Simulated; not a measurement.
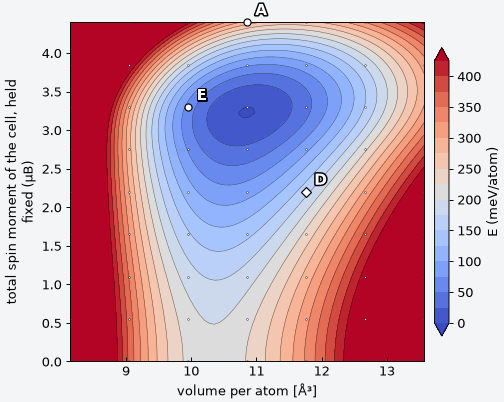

Co (P6_3/mmc, No. 194; 2 atoms in the cell). The energy is mapped over volume and a fixed ferromagnetic moment. Coordinates scanned: (1) volume per atom; (2) total spin moment of the cell, held fixed. Nothing is relaxed (shape and fractional coordinates fixed). The grid has 7 × 9 points. Points are written as (first, second). All energies are given in meV/atom relative to the lowest grid point. The moment is held fixed and parallel; antiferromagnetic orders weren't tried. The electronic state followed may not be the lowest one. Theory: DFT PBE, scalar-relativistic, plane waves, PAW. Settings: cutoff 520 eV, k-mesh 24×24×12 in the order of the run's cell vectors, gaussian smearing 0.15 eV.

The picture shows filled contours, dots at the grid points, one colour for all values above the top of the scale, lettered points. Between grid points the surface is interpolated.

Rank the lettered points by energy, lowest first.

E (67 meV/atom), D (167 meV/atom), A (290 meV/atom).

PAW datasets: the set soft_1.

Time and hardware: the run behind this (2 atoms in its input) needed 37 min on 2 threads of Arm Neoverse N1. Launch command: `dft run input.yaml --threads 2 --pin off --max-ram 4096MiB --backend cpu --events-out ev --progress --plain --runs-dir out`. The host was shared, and the program was a development build.
